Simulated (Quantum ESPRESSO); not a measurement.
KTaO₃: band-structure run (part 2 of 2)

The same run, continued: KTaO₃ (Pm-3m, 5 atoms in the cell); Kohn-Sham DFT of a periodic cell, PBEsol, GBRV 1.5 PBEsol, no spin polarisation (Quantum ESPRESSO 7.5); cutoff 761.92 eV, 7×7×7 k-mesh, fermi-dirac of 0.05 eV. The structure derives from an entry of the Crystallography Open Database.

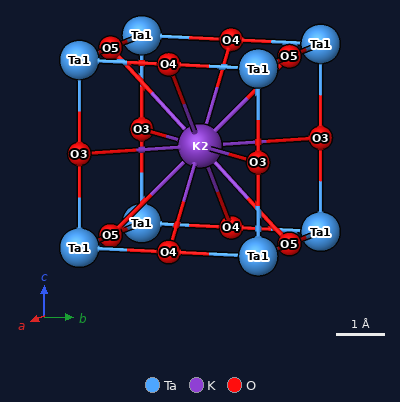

Fig. 1: The input geometry (ball-and-stick view of the cell of the calculation, seen slightly off an axis; atoms are numbered from 1 in the order of the input). An atom can appear more than once, as a periodic image.

## Output, continued
```
   -58.7962 -25.3716 -25.3708 -25.3152 -18.4056  -8.4184  -7.6430  -7.5405
    -2.0668  -2.0006  -1.9664   4.3905   4.4700   5.0836   6.0236   6.3235
     7.0642   7.2948   7.3060   8.1242  12.6085  12.7517  13.5289  16.1563
    17.7127  18.1708  18.3895  19.2362

          k = 0.0000 0.2857 0.4286 (  3034 PWs)   bands (ev):

   -58.7961 -25.4005 -25.3696 -25.3140 -18.3987  -8.3712  -7.6051  -7.2146
    -2.0515  -1.9940  -1.9805   3.3571   4.4452   4.6226   5.9348   6.0772
     7.0685   7.1876   7.2553   8.2612  12.7108  13.5863  14.2358  16.2720
    18.3737  18.5744  18.9270  19.7051

          k = 0.0000 0.4286 0.4286 (  3052 PWs)   bands (ev):

   -58.7961 -25.3989 -25.3988 -25.3127 -18.3934  -8.2954  -7.2463  -7.2282
    -2.0583  -2.0389  -1.9567   3.2943   3.4144   4.1789   5.8376   5.8656
     7.0485   7.1842   7.2340   8.5655  13.5895  13.6142  14.8238  16.3532
    18.7200  18.8932  19.9781  20.0184

          k = 0.1429 0.1429 0.1429 (  3029 PWs)   bands (ev):

   -58.7963 -25.3356 -25.3349 -25.3349 -18.4210  -8.5344  -7.8863  -7.8863
    -2.0673  -2.0673  -1.9594   5.5354   5.7896   5.7896   6.6393   6.6393
     6.8486   7.7014   7.7014   7.7856  11.7905  11.9265  11.9265  16.2274
    16.6918  16.6918  17.4029  17.4029

          k = 0.1429 0.1429 0.2857 (  3037 PWs)   bands (ev):

   -58.7962 -25.3723 -25.3336 -25.3332 -18.4106  -8.4244  -7.8721  -7.5671
    -2.0737  -2.0571  -1.9290   4.4303   5.4521   5.7424   6.0106   6.1102
     6.7468   7.5673   7.6465   7.8065  11.9345  12.8607  12.8985  16.7226
    16.8851  17.7858  17.9069  18.4867

          k = 0.1429 0.1429 0.4286 (  3026 PWs)   bands (ev):

   -58.7962 -25.4017 -25.3322 -25.3319 -18.4023  -8.4034  -7.8607  -7.1946
    -2.0793  -2.0046  -1.9477   3.3631   5.2208   5.6146   5.7771   5.9079
     6.7821   7.4269   7.6038   7.7307  11.9887  13.7134  13.7567  16.7250
    17.6142  18.1210  18.3893  19.4700

          k = 0.1429 0.2857 0.2857 (  3027 PWs)   bands (ev):

   -58.7961 -25.3707 -25.3700 -25.3318 -18.4023  -8.2426  -7.6272  -7.5296
    -2.0940  -2.0866  -1.9242   4.3906   4.4733   5.1014   5.6058   5.9087
     6.3090   7.5816   7.6711   8.1317  12.8631  12.9893  13.5559  17.0612
    17.7823  18.3746  18.4479  19.2425

          k = 0.1429 0.2857 0.4286 (  3032 PWs)   bands (ev):

   -58.7961 -25.3997 -25.3689 -25.3304 -18.3957  -8.1855  -7.5839  -7.2089
    -2.1147  -2.0593  -1.9652   3.3594   4.4552   4.6771   5.5068   5.7036
     6.2931   7.5675   7.6284   8.2676  12.9672  13.7668  14.2585  17.2038
    18.3231  18.6735  18.8983  19.2659

          k = 0.1429 0.4286 0.4286 (  3038 PWs)   bands (ev):

   -58.7960 -25.3981 -25.3980 -25.3291 -18.3903  -8.0996  -7.2322  -7.2126
    -2.1076  -2.1066  -2.0069   3.3023   3.4171   4.2942   5.4891   5.5280
     6.1811   7.6105   7.6407   8.5715  13.7807  13.8061  14.8488  17.2178
    18.7311  18.8968  19.3095  19.3910

          k = 0.2857 0.2857 0.2857 (  3028 PWs)   bands (ev):

   -58.7961 -25.3691 -25.3683 -25.3683 -18.3949  -7.8968  -7.5048  -7.5048
    -2.1560  -2.1560  -1.9523   4.3762   4.4824   4.4824   5.1098   5.3778
     5.3778   7.9694   7.9694   8.2294  13.5227  13.6506  13.6506  17.7571
    18.4938  18.4938  19.2706  19.2706

          k = 0.2857 0.2857 0.4286 (  3040 PWs)   bands (ev):

   -58.7960 -25.3978 -25.3674 -25.3669 -18.3889  -7.7809  -7.4846  -7.1958
    -2.2066  -2.1525  -2.0322   3.3651   4.4711   4.4930   4.7403   5.0781
     5.3833   8.0115   8.1385   8.3456  13.6486  14.2463  14.3549  18.1267
    18.3262  18.5013  19.3260  19.4870

          k = 0.2857 0.4286 0.4286 (  3029 PWs)   bands (ev):

   -58.7959 -25.3963 -25.3962 -25.3657 -18.3834  -7.6203  -7.1991  -7.1766
    -2.2349  -2.2187  -2.1364   3.3198   3.4233   4.5131   4.5611   5.0547
     5.0666   8.2130   8.2369   8.5864  14.3149  14.3437  14.9027  17.8368
    18.2794  18.4054  19.7698  19.8072

          k = 0.4286 0.4286 0.4286 (  3052 PWs)   bands (ev):

   -58.7959 -25.3949 -25.3947 -25.3947 -18.3779  -7.2087  -7.1469  -7.1469
    -2.3081  -2.3081  -2.2631   3.2867   3.4283   3.4283   4.7194   4.8076
     4.8076   8.5644   8.5644   8.6184  14.8906  14.9552  14.9552  17.7152
    17.7152  17.7628  19.5437  21.1353

     the Fermi energy is     9.7801 ev

!    total energy              =    -295.92585552 Ry
     estimated scf accuracy    <          4.8E-10 Ry
     smearing contrib. (-TS)   =      -0.00000000 Ry
     internal energy E=F+TS    =    -295.92585552 Ry

     The total energy is F=E-TS. E is the sum of the following terms:
     one-electron contribution =     -72.52694113 Ry
     hartree contribution      =      56.67495515 Ry
     xc contribution           =     -72.70939671 Ry
     ewald contribution        =    -207.36447283 Ry

     convergence has been achieved in  12 iterations

     negative rho (up, down):  9.818E-02 0.000E+00

     Forces acting on atoms (cartesian axes, Ry/au):

     atom    1 type  1   force =     0.00000000    0.00000000    0.00000000
     atom    2 type  2   force =     0.00000000    0.00000000    0.00000000
     atom    3 type  3   force =     0.00000000    0.00000000    0.00000000
     atom    4 type  3   force =     0.00000000    0.00000000    0.00000000
     atom    5 type  3   force =     0.00000000    0.00000000    0.00000000

     Total force =     0.000000     Total SCF correction =     0.000000

     Computing stress (Cartesian axis) and pressure

     negative rho (up, down):  9.818E-02 0.000E+00
          total   stress  (Ry/bohr**3)                   (kbar)     P=       -1.08
  -0.00000736   0.00000000   0.00000000           -1.08        0.00        0.00
   0.00000000  -0.00000736   0.00000000            0.00       -1.08        0.00
   0.00000000   0.00000000  -0.00000736            0.00        0.00       -1.08

=------------------------------------------------------------------------------=
   JOB DONE.
=------------------------------------------------------------------------------=
```

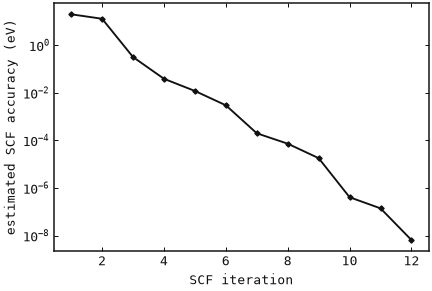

Fig. 2: Convergence of the self-consistent field: estimated SCF accuracy against the iteration. The field takes 12 iterations in all.

The run was set up as follows.

## The input
```
&CONTROL
  calculation = 'scf'
  prefix = 'pwscf'
  outdir = './tmp'
  pseudo_dir = './pseudo'
  tprnfor = .true.
  tstress = .true.
  disk_io = 'low'
/
&SYSTEM
  ibrav = 0
  nat = 5
  ntyp = 3
  ecutwfc = 56
  ecutrho = 448
  nbnd = 28
  occupations = 'smearing'
  smearing = 'fd'
  degauss = 0.00367493
/
&ELECTRONS
  conv_thr = 1d-09
  electron_maxstep = 120
  mixing_beta = 0.5
/
ATOMIC_SPECIES
Ta   180.9479 ta_pbesol_v1.uspp.F.UPF
K     39.0983 k_pbesol_v1.4.uspp.F.UPF
O     15.9990 o_pbesol_v1.2.uspp.F.UPF
CELL_PARAMETERS angstrom
   3.9883000000    0.0000000000    0.0000000000
   0.0000000000    3.9883000000    0.0000000000
   0.0000000000    0.0000000000    3.9883000000
ATOMIC_POSITIONS crystal
Ta     0.0000000000    0.0000000000    0.0000000000
K      0.5000000000    0.5000000000    0.5000000000
O      0.0000000000    0.0000000000    0.5000000000
O      0.0000000000    0.5000000000    0.0000000000
O      0.5000000000    0.0000000000    0.0000000000
K_POINTS automatic
7 7 7 0 0 0
```

## File bands.in
```
&CONTROL
  calculation = 'bands'
  prefix = 'pwscf'
  outdir = './tmp'
  pseudo_dir = './pseudo'
  disk_io = 'low'
  verbosity = 'high'
/
&SYSTEM
  ibrav = 0
  nat = 5
  ntyp = 3
  ecutwfc = 56
  ecutrho = 448
  nbnd = 28
  occupations = 'smearing'
  smearing = 'fd'
  degauss = 0.00367493
/
&ELECTRONS
  conv_thr = 1d-08
  electron_maxstep = 120
  mixing_beta = 0.5
  diago_full_acc = .true.
  startingwfc = 'random'
/
ATOMIC_SPECIES
Ta   180.9479 ta_pbesol_v1.uspp.F.UPF
K     39.0983 k_pbesol_v1.4.uspp.F.UPF
O     15.9990 o_pbesol_v1.2.uspp.F.UPF
CELL_PARAMETERS angstrom
   3.9883000000    0.0000000000    0.0000000000
   0.0000000000    3.9883000000    0.0000000000
   0.0000000000    0.0000000000    3.9883000000
ATOMIC_POSITIONS crystal
Ta     0.0000000000    0.0000000000    0.0000000000
K      0.5000000000    0.5000000000    0.5000000000
O      0.0000000000    0.0000000000    0.5000000000
O      0.0000000000    0.5000000000    0.0000000000
O      0.5000000000    0.0000000000    0.0000000000
K_POINTS crystal
60
 0.0000000000  0.0000000000  0.0000000000 1
 0.0000000000  0.0714285714  0.0000000000 1
 0.0000000000  0.1428571429  0.0000000000 1
 0.0000000000  0.2142857143  0.0000000000 1
 0.0000000000  0.2857142857  0.0000000000 1
 0.0000000000  0.3571428571  0.0000000000 1
 0.0000000000  0.4285714286  0.0000000000 1
 0.0000000000  0.5000000000  0.0000000000 1
 0.0714285714  0.5000000000  0.0000000000 1
 0.1428571429  0.5000000000  0.0000000000 1
 0.2142857143  0.5000000000  0.0000000000 1
 0.2857142857  0.5000000000  0.0000000000 1
 0.3571428571  0.5000000000  0.0000000000 1
 0.4285714286  0.5000000000  0.0000000000 1
 0.5000000000  0.5000000000  0.0000000000 1
 0.4545454545  0.4545454545  0.0000000000 1
 0.4090909091  0.4090909091  0.0000000000 1
 0.3636363636  0.3636363636  0.0000000000 1
 0.3181818182  0.3181818182  0.0000000000 1
 0.2727272727  0.2727272727  0.0000000000 1
 0.2272727273  0.2272727273  0.0000000000 1
 0.1818181818  0.1818181818  0.0000000000 1
 0.1363636364  0.1363636364  0.0000000000 1
 0.0909090909  0.0909090909  0.0000000000 1
 0.0454545455  0.0454545455  0.0000000000 1
 0.0000000000  0.0000000000  0.0000000000 1
 0.0357142857  0.0357142857  0.0357142857 1
 0.0714285714  0.0714285714  0.0714285714 1
 0.1071428571  0.1071428571  0.1071428571 1
 0.1428571429  0.1428571429  0.1428571429 1
 0.1785714286  0.1785714286  0.1785714286 1
 0.2142857143  0.2142857143  0.2142857143 1
 0.2500000000  0.2500000000  0.2500000000 1
 0.2857142857  0.2857142857  0.2857142857 1
 0.3214285714  0.3214285714  0.3214285714 1
 0.3571428571  0.3571428571  0.3571428571 1
 0.3928571429  0.3928571429  0.3928571429 1
 0.4285714286  0.4285714286  0.4285714286 1
 0.4642857143  0.4642857143  0.4642857143 1
 0.5000000000  0.5000000000  0.5000000000 1
 0.4545454545  0.5000000000  0.4545454545 1
 0.4090909091  0.5000000000  0.4090909091 1
 0.3636363636  0.5000000000  0.3636363636 1
 0.3181818182  0.5000000000  0.3181818182 1
 0.2727272727  0.5000000000  0.2727272727 1
 0.2272727273  0.5000000000  0.2272727273 1
 0.1818181818  0.5000000000  0.1818181818 1
 0.1363636364  0.5000000000  0.1363636364 1
 0.0909090909  0.5000000000  0.0909090909 1
 0.0454545455  0.5000000000  0.0454545455 1
 0.0000000000  0.5000000000  0.0000000000 1
 0.5000000000  0.5000000000  0.0000000000 1
 0.5000000000  0.5000000000  0.0625000000 1
 0.5000000000  0.5000000000  0.1250000000 1
 0.5000000000  0.5000000000  0.1875000000 1
 0.5000000000  0.5000000000  0.2500000000 1
 0.5000000000  0.5000000000  0.3125000000 1
 0.5000000000  0.5000000000  0.3750000000 1
 0.5000000000  0.5000000000  0.4375000000 1
 0.5000000000  0.5000000000  0.5000000000 1
```

Launch command:
```bash
OMP_NUM_THREADS=1 mpirun -n 2 pw.x -nk 2 -in pw.in > pw.out
OMP_NUM_THREADS=1 mpirun -n 2 pw.x -nk 2 -in bands.in > bands.out
```

## Key numbers

```json
{"quantity": "outcome", "value": "converged"}
{"quantity": "space group (tolerance 0.01 Å)", "value": "Pm-3m (221)"}
{"quantity": "electrons treated", "value": "40"}
{"quantity": "free energy", "value": "−4026.2764 eV"}
{"quantity": "Fermi energy", "value": "9.780 eV"}
{"quantity": "gap on the k-point mesh", "value": "2.19 eV"}
{"quantity": "gap on the band path", "value": "2.13 eV"}
{"quantity": "pressure", "value": "−0.11 GPa"}
{"quantity": "largest force (length of the vector)", "value": "under 0.001 eV/Å"}
{"quantity": "hardware", "value": "2 threads of Intel Xeon (Granite Rapids), 64 GiB of memory available, shared host"}
{"quantity": "wall time", "value": "61 s (CPU time 2 min)"}
{"quantity": "peak memory", "value": "0.6 GiB"}
```

## Remarks

Further notes kept with the run: eigenvalues not converged. Notes on the run: negative rho. Spin–orbit coupling is left out, which matters for Ta.
